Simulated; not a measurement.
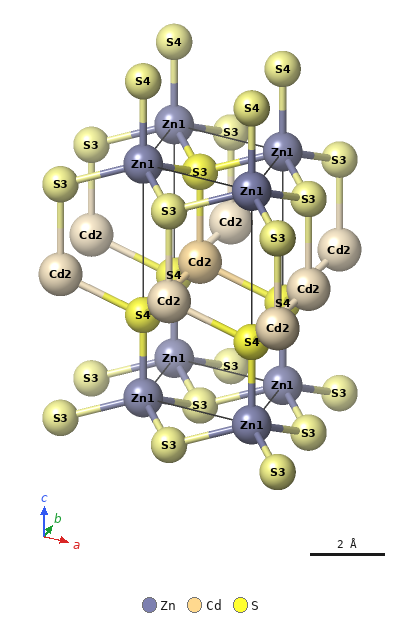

*The structure (ball-and-stick view of the cell of the calculation, seen slightly off an axis; neighbours outside the cell are drawn fainter; atoms are numbered from 1 in the order of the input).*

Near neighbours in the crystal (not all of them lie inside the picture): Zn has 4 S at 2.33 to 2.40 Å; Cd has 4 S at 2.50 to 2.53 Å; S has 1 Cd at 2.53 Å and 3 Zn at 2.40 Å; S has 3 Cd at 2.50 Å and 1 Zn at 2.33 Å.

## Band-structure calculation, with input and output: ZnCdS2 (part 1 of 2)

- system: ZnCdS2 (P3m1, 4 atoms in the cell)
- method: DFT, PBE0, plane waves, PAW, no spin polarisation

The structure derives from a Materials Project entry. The geometry comes from this level: r2SCAN. Figures and captions count atoms from 1; the log counts them from 0 in places.

### What the program printed
```
Warning: output.stress: scf.convergence.dr2_threshold = 1e-7 eV (the SCF's general default) is looser than the 4e-10 eV advised for a printed stress (1e-10 eV for each atom of the cell: 4). What an SCF threshold leaves in a stress goes as its square root, and in the free energy as the threshold itself, and one threshold admits the most on a small cell: of the crystals measured, under no hybrid functional and no lock of the moments, on runs that ended without the residual-converged pass, on stresses that held no estimate of that error, the worst erred by over 100 MPa in a component at 1e-7 eV an atom and by under 5 at 1e-10. Set scf.convergence.dr2_threshold to 4e-10 eV or tighter. The threshold is an SCF's pass mark: one that does not reach it within its budget of iterations ends unconverged, or closes short of it on a stop that the run arms, and scf.convergence.dr2_threshold's page says what that costs each kind of run
Warning: output.stress: scf.exx.energy_threshold = 1e-6 eV is looser than the 4e-8 eV advised for a stress under a hybrid functional (1e-8 eV for each atom of the cell: 4). Every SCF of the exchange loop can meet its threshold on dr2 while the loop round them stops early: no threshold on dr2 bounds what that leaves in the stress. Set scf.exx.energy_threshold to 4e-8 eV or tighter. The threshold is the loop's pass mark: a loop that does not reach it within its budget of cycles ends unconverged, and scf.exx.energy_threshold's page has the law
scf.n_extra_bands = 5 over 22 filled bands (N_el = 44.0): the run solves 27 bands
Engine: dft, aarch64-unknown-linux-gnu
Pseudopotentials: kind: paw
Pseudopotential: Zn, paw, valence charge 12, recommended cutoff 420 eV (normal), Zn.paw
Pseudopotential: Cd, paw, valence charge 20, recommended cutoff 420 eV (normal), Cd.paw
Pseudopotential: S, paw, valence charge 6, recommended cutoff 420 eV (normal), S.paw
Functional definition: PBE0
  parameter a = 0.25
  parameter kappa = 0.804
  parameter beta = 0.06672455060314922
  exchange = (1 - a)*pbe_x(kappa = kappa, mu = beta*pi^2/3) + a*exact_x
  correlation = pbe_c(beta = beta)
davidson cushion auto → on  (no smearing: the cushion is to keep the highest requested band from converging to the state above it; pin scf.eigensolver.cushion to override)
Crystal: 4 atoms, lattice volume = 89.540 Å³
Basis set: ecut = 420 eV, 1761 PW (Γ), exchange–correlation on 54×54×90 points (8 copies of the dense FFT grid, shifted against one another)
Bands: 27, of which v1, the nominal top of the filled ones, is band 22 counted from 1 (21 counted from 0)
Symmetry: 6 space group operations
Space group: P3m1 (ITA 156), of the structure as read, at distance tolerance 4.5e-5 Å
k-points: 24 of 144 (time reversal used)
Non-local potential: Zn, projectors of the file, l = 0: 2, l = 1: 2, l = 2: 3, l = 3: 1
Non-local potential: Cd, projectors of the file, l = 0: 3, l = 1: 2, l = 2: 2, l = 3: 1
Non-local potential: S, projectors of the file, l = 0: 2, l = 1: 2, l = 2: 2
PAW form: soft (Blöchl's): semilocal exchange-correlation on the pseudo side does not see the compensation charge
PAW frozen core: Zn, regenerated for the run's functional, and the local potential with it (the file was generated under x = pbe(κ = 0.804, μ = 0.2195149727645171), c = pbe(β = 0.06672455060314922))
PAW frozen core: Cd, regenerated for the run's functional, and the local potential with it (the file was generated under x = pbe(κ = 0.804, μ = 0.2195149727645171), c = pbe(β = 0.06672455060314922))
PAW frozen core: S, regenerated for the run's functional, and the local potential with it (the file was generated under x = pbe(κ = 0.804, μ = 0.2195149727645171), c = pbe(β = 0.06672455060314922))
PAW one-centre angular grid: Zn, 590 points (default); XC on 64 Gauss nodes
PAW one-centre angular grid: Cd, 590 points (default); XC on 64 Gauss nodes
PAW one-centre angular grid: S, 110 points (default); XC on 64 Gauss nodes
Initial density: superposition of atomic densities (neutral atoms: chi_scale 0, normalization atom), corrected by the library's trained network
Initial wavefunctions: pseudopotential atomic-orbital guess
Functional: x = pbe(κ = 0.804, μ = 0.2195149727645171), c = pbe(β = 0.06672455060314922), warm-up for x = 0.75 pbe(κ = 0.804, μ = 0.2195149727645171) + 0.25 exact, c = pbe(β = 0.06672455060314922)
SCF iter   1: F=—  HF=-13380.415558 eV  |F-HF|=—  |Δ(HF+E_count)|=         —  Δρ=1.42e-3  dr2=2.09e-3  ethr=1.77e-3  ⟨swp⟩=9.6  Hψ=3276  notcnv=0
preconditioner: auto → none  [insulator: Δε(μ)=1.368 eV  Ē_g=11.110 eV  n_scr=22 (ndim 8)  ℏωp=23.5 eV  f_vac=0.080]
SCF iter   2: F=—  HF=-13380.416783 eV  |F-HF|=—  |Δ(HF+E_count)|=   1.23e-3  Δρ=9.48e-4  dr2=6.09e-4  ethr=4.75e-6  ⟨swp⟩=4.7  Hψ=2453  notcnv=0  defer=2
iter 3 solved again at ethr=8.61e-8 eV; its pass at ethr=1.38e-6 eV (dr2=3.79e-5 eV) is discarded
SCF iter   3: F=-13380.416638 eV  HF=-13380.416591 eV  |F-HF|=4.68e-5  |Δ(HF+E_count)|=   1.93e-4  Δρ=2.24e-4  dr2=3.74e-5  ethr=8.61e-8  ⟨swp⟩=2.2  Hψ=3314  notcnv=0
SCF 1 stopped early in 3 iterations: F = -13380.416638 eV  dr2 = 3.74e-5
  greatest PAW one-centre occupation: 1.000 electrons in one spin orbital (limit 2), on the Cd atom at site 1 (counted from 0), in its partial waves of l = 0
Initial density: handed on by an earlier stage of this run
Initial wavefunctions: those handed on with the density
Functional: x = 0.75 pbe(κ = 0.804, μ = 0.2195149727645171) + 0.25 exact, c = pbe(β = 0.06672455060314922)
Frozen-core exchange: fock
SCF iter   1: F=—  HF=-13385.285279 eV  |F-HF|=—  |Δ(HF+E_count)|=         —  Δρ=1.40e-2  dr2=9.59e-2  ethr=8.50e-7  ⟨swp⟩=7.2  Hψ=3882  notcnv=0
preconditioner: auto → none  [insulator: Δε(μ)=3.059 eV  Ē_g=14.143 eV  n_scr=22 (ndim 8)  ℏωp=23.5 eV  f_vac=0.078]
SCF iter   2: F=—  HF=-13385.258925 eV  |F-HF|=—  |Δ(HF+E_count)|=   2.64e-2  Δρ=2.47e-3  dr2=9.33e-3  ethr=8.50e-7  ⟨swp⟩=5.0  Hψ=2871  notcnv=0
SCF iter   3: F=—  HF=-13385.277697 eV  |F-HF|=—  |Δ(HF+E_count)|=   1.88e-2  Δρ=3.60e-3  dr2=6.43e-3  ethr=8.50e-7  ⟨swp⟩=4.9  Hψ=2603  notcnv=0
SCF iter   4: F=—  HF=-13385.276770 eV  |F-HF|=—  |Δ(HF+E_count)|=   9.27e-4  Δρ=1.41e-3  dr2=9.05e-4  ethr=8.50e-7  ⟨swp⟩=4.0  Hψ=2111  notcnv=0
SCF iter   5: F=—  HF=-13385.278231 eV  |F-HF|=—  |Δ(HF+E_count)|=   1.46e-3  Δρ=8.39e-4  dr2=3.92e-4  ethr=8.50e-7  ⟨swp⟩=4.0  Hψ=1956  notcnv=0
SCF iter   6: F=—  HF=-13385.278082 eV  |F-HF|=—  |Δ(HF+E_count)|=   1.49e-4  Δρ=8.27e-5  dr2=1.90e-5  ethr=8.50e-7  ⟨swp⟩=4.0  Hψ=1860  notcnv=0
SCF iter   7: F=-13385.278079 eV  HF=-13385.278077 eV  |F-HF|=1.66e-6  |Δ(HF+E_count)|=   4.71e-6  Δρ=2.50e-5  dr2=3.61e-6  ethr=3.56e-8  ⟨swp⟩=3.0  Hψ=1627  notcnv=0
SCF 2 stopped early in 7 iterations: F = -13385.278079 eV  dr2 = 3.61e-6
  Residual-converged pass: ⟨swp⟩=3.8  Hψ=2143  notcnv=0  max |occ|·‖R‖ = 6.5e-6 eV (tolerance 6.7e-6 eV)  dr2=3.63e-6  dr2_onsite=2.99e-8  max |Δocc| = 0.0e0
  greatest PAW one-centre occupation: 1.001 electrons in one spin orbital (limit 2), on the Cd atom at site 1 (counted from 0), in its partial waves of l = 1
hybrid outer 1: dexx = +2.699e-2 eV, tail = 7.65e-5 eV
Frozen-core exchange: fock
SCF iter   1: F=—  HF=-13385.277594 eV  |F-HF|=—  |Δ(HF+E_count)|=         —  Δρ=7.07e-5  dr2=2.66e-6  ethr=8.69e-7  ⟨swp⟩=3.0  Hψ=1541  notcnv=0
preconditioner: auto → none  [insulator: Δε(μ)=3.142 eV  Ē_g=13.992 eV  n_scr=22 (ndim 8)  ℏωp=23.5 eV  f_vac=0.081]
SCF iter   2: F=—  HF=-13385.277594 eV  |F-HF|=—  |Δ(HF+E_count)|=   4.36e-8  Δρ=2.14e-5  dr2=4.02e-7  ethr=5.36e-9  ⟨swp⟩=4.1  Hψ=2284  notcnv=0
SCF iter   3: F=—  HF=-13385.277596 eV  |F-HF|=—  |Δ(HF+E_count)|=   1.14e-6  Δρ=1.47e-5  dr2=1.81e-7  ethr=4.21e-10  ⟨swp⟩=4.7  Hψ=2300  notcnv=0  defer=3
SCF iter   4: F=—  HF=-13385.277596 eV  |F-HF|=—  |Δ(HF+E_count)|=   6.32e-8  Δρ=2.90e-6  dr2=1.22e-8  ethr=3.46e-10  ⟨swp⟩=3.1  Hψ=1788  notcnv=0
SCF iter   5: F=—  HF=-13385.277596 eV  |F-HF|=—  |Δ(HF+E_count)|=   3.29e-8  Δρ=3.10e-6  dr2=5.61e-9  ethr=1.43e-11  ⟨swp⟩=5.0  Hψ=2090  notcnv=0  defer=6
SCF iter   6: F=-13385.277596 eV  HF=-13385.277596 eV  |F-HF|=2.55e-11  |Δ(HF+E_count)|=   2.76e-9  Δρ=4.57e-7  dr2=3.48e-10  ethr=1.11e-11  ⟨swp⟩=4.0  Hψ=1767  notcnv=0
SCF 3 converged in 6 iterations: F = -13385.277596 eV  dr2 = 3.48e-10
  Residual-converged pass: ⟨swp⟩=3.0  Hψ=1617  notcnv=0  max |occ|·‖R‖ = 6.0e-7 eV (tolerance 6.3e-7 eV)  dr2=3.47e-10  dr2_onsite=6.54e-12  max |Δocc| = 0.0e0
hybrid outer 2: dexx = +1.484e-6 eV, tail = 5.57e-8 eV, Δε = 3.36e-3 eV (about 1.16e-4 eV left of the loop's levels), ΔF = 6.79e-3 eV/Å (tail 1.10e-3)
Frozen-core exchange: fock
SCF iter   1: F=—  HF=-13385.277596 eV  |F-HF|=—  |Δ(HF+E_count)|=         —  Δρ=2.60e-6  dr2=4.38e-9  ethr=6.33e-10  ⟨swp⟩=4.0  Hψ=1527  notcnv=0
SCF iter   2: F=-13385.277596 eV  HF=-13385.277596 eV  |F-HF|=1.53e-10  |Δ(HF+E_count)|=   1.17e-9  Δρ=8.06e-7  dr2=3.59e-10  ethr=7.59e-12  ⟨swp⟩=4.0  Hψ=2078  notcnv=0
SCF 4 converged in 2 iterations: F = -13385.277596 eV  dr2 = 3.59e-10
  Residual-converged pass: ⟨swp⟩=2.0  Hψ=1314  notcnv=0  max |occ|·‖R‖ = 8.1e-7 eV (tolerance 9.3e-7 eV)  dr2=3.59e-10  dr2_onsite=2.05e-10  max |Δocc| = 0.0e0
```

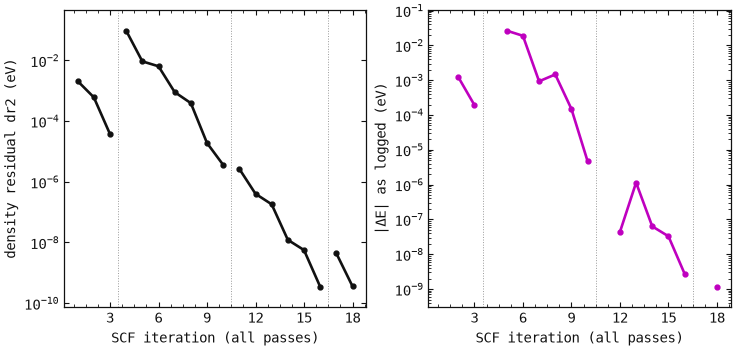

*Convergence of the self-consistent field: density residual dr2 and size of the energy change against the SCF iteration. The run starts with a semilocal functional; after that each stretch between dotted lines is one SCF of the hybrid functional between two exact rebuilds of the exchange operator by the outer loop. Early passes are stopped at a loose threshold.*

The passes take 3, 7, 6 and 2 iterations.

```
hybrid outer 3: dexx = +8.094e-10 eV, tail = 1.15e-9 eV, Δε = 2.23e-4 eV (about 5.28e-5 eV left of the loop's levels), ΔF = 2.17e-4 eV/Å (tail 1.42e-4)
the search or the solves at the SCF's close seem to have found levels that the self-consistency loop had missed (the run counts 1). By its estimate they hold under 1e-12 electrons; where the run keeps them, the occupations were computed again with them
NSCF: frozen V_eff on 6 k-points
hybrid SCF converged: 3 outer / 15 inner (+3 warm-up), last move |dexx| = 8.09e-10 eV, tail = 1.15e-9 eV
Stability not checked: this state was not tested for a lower state beside it, because the functional holds exact exchange (a hybrid, or Hartree-Fock), whose exchange loop this test does not read (fock_operator; see scf.lower_state_search)
Free energy (F): -13385.277596 eV
Frozen-core exchange: fock
Harris-Foulkes:  -13385.277596 eV  (|F-HF|=1.53e-10)
Internal energy: -13385.277596 eV  (E = F + TS)
E sigma→0 (E₀):  -13385.277596 eV
Fermi energy:    5.403493 eV
--- Per-component energies (eV) ---
  E_band       = -619.498574
  E_kinetic    = 850.227443
  E_local      = -6171.154095  (includes V_loc(G=0)·N_el)
  E_nonlocal   = 710.586154
  E_hartree    = 2759.729479
  E_xc         = -390.374014
  E_vxc        = -345.477450  (∫ρ·V_xc dr)
  E_exx        = -171.093575  (= α·E_x^exact, valence–valence)
  E_paw        = -7068.841474  (= ΣΔE_a)
  E_vpaw       = -840.952261  (= ΣTr[D̂ρ^β])
  E_aug_tail   = -0.000358  (compensation charges beyond the density's cutoff)
  E_ewald      = -3904.151870
  E_core_change = -0.205286  (= ΣΔE_core)
  E_smearing   = -0.000000  (= −TS)
  E_closure    = 0.000000  (closes the sum)
  Σ components = -13385.277596   (vs F -13385.277596, Δ=-1.82e-12)
--- Forces (eV/Å), atoms counted from 1 ---
  atom   1  Zn    -0.00000000     0.00000000    -0.02897591
  atom   2  Cd    -0.00000000    -0.00000000    -0.02144043
  atom   3  S      0.00000000    -0.00000000    -0.08309046
  atom   4  S      0.00000000     0.00000000     0.13347534
  max |Σ_I F_I| component: 3.15e-5 eV/Å
--- Stress (GPa, compression-positive) ---
        0.600458       0.000000      -0.000000
        0.000000       0.600458       0.000000
       -0.000000       0.000000       0.486033
  P = ⅓ Tr σ = 0.5623 GPa (5.623 kbar)
--- Band table (eV; the first three rows and the last of 24) ---
  k-point 0: bands = ["-101.0529", "-60.7839", "-60.7839", "-60.7712", "-8.6509", "-7.8960", "-3.5477", "-3.5477", "-3.3390", "-3.1249", "-3.1249", "-2.5804", "-2.5804", "-2.2799", "-2.2799", "-2.2181", "0.0843", "4.3376", "4.3376", "5.1461", "5.4035", "5.4035", "8.5460", "10.2211", "13.5925", "13.5925", "13.6779"]
  k-point 1: bands = ["-101.0529", "-60.7839", "-60.7839", "-60.7712", "-8.5678", "-7.9882", "-3.5479", "-3.5479", "-3.3891", "-3.1268", "-3.1268", "-2.5792", "-2.5792", "-2.3981", "-2.2802", "-2.2802", "0.8003", "4.0900", "4.4319", "4.4319", "5.2888", "5.2888", "9.4110", "10.3443", "13.1750", "13.6526", "13.6526"]
  k-point 2: bands = ["-101.0529", "-60.7839", "-60.7839", "-60.7712", "-8.4415", "-8.1239", "-3.5482", "-3.5482", "-3.4428", "-3.1288", "-3.1288", "-2.5781", "-2.5781", "-2.5212", "-2.2805", "-2.2805", "2.2685", "2.4183", "4.5603", "4.5603", "5.1405", "5.1405", "10.0185", "10.6564", "12.7160", "13.7619", "13.7619"]
  k-point 23: bands = ["-101.0528", "-60.7845", "-60.7841", "-60.7711", "-7.7866", "-7.7456", "-3.4347", "-3.2319", "-3.2116", "-3.1427", "-2.8339", "-2.4698", "-2.3437", "-2.2981", "-2.1786", "-1.9929", "0.4059", "0.9365", "2.1353", "2.7088", "3.8701", "4.0481", "11.4563", "11.6512", "12.8431", "13.5878", "13.8493"]
```

Timing: the PBE0 single point behind this (4 atoms in its input) took 2.7 min (wall time) on 2 threads of Arm Neoverse V2, with a peak memory of 1.7 GiB. Command: `dft run input.yaml --threads 2 --pin off --max-ram 2211MiB --backend cpu --events-out ev --progress --plain --runs-dir out`. The host was shared with other jobs. The program was a development build.
